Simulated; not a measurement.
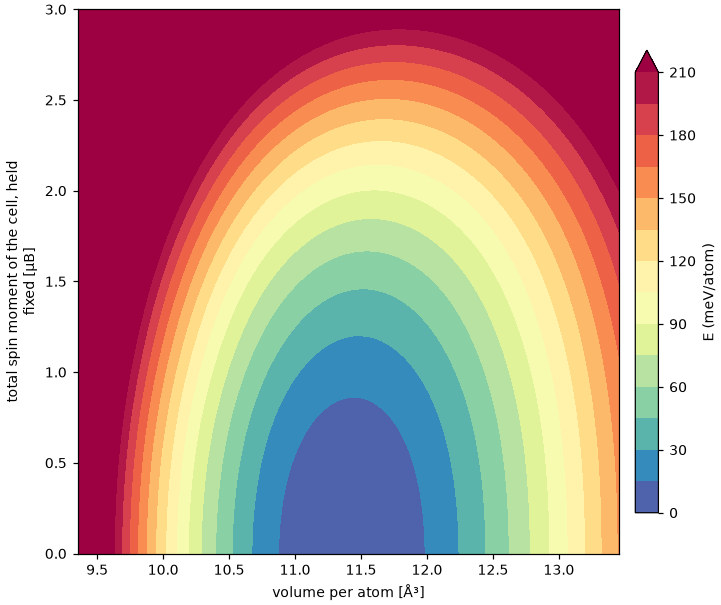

Energy landscape of AlNi3 (Fm-3m, No. 225; 4 atoms in the cell). The energy is mapped over volume and a fixed ferromagnetic moment. First axis: volume per atom. Second axis: total spin moment of the cell, held fixed. Nothing is relaxed (shape and fractional coordinates fixed). Grid: 7 × 9 points. Points are written as (first, second). All energies are given in meV/atom relative to the lowest grid point. The moment is held fixed and parallel; antiferromagnetic orders weren't tried. The calculation used DFT PBE, scalar-relativistic, plane waves, PAW. Settings: cutoff 520 eV, k-mesh 14×14×14, gaussian smearing 0.15 eV.

Drawn: filled contours, one colour for all values above the top of the scale. Between grid points the surface is interpolated. 

Summarise what can be read from the map.

The lowest grid point is at (11.40 Å³, 0.000 μB). It lies on the edge of the map, which is a mirror line here (the non-magnetic state). The highest grid point, (9.35 Å³, 3.000 μB), lies 640 meV/atom above the lowest.

Time for the 63 points that were run: 20 min on 4 threads of Arm Neoverse N1, on a shared host.

PAW datasets: the set soft_1.
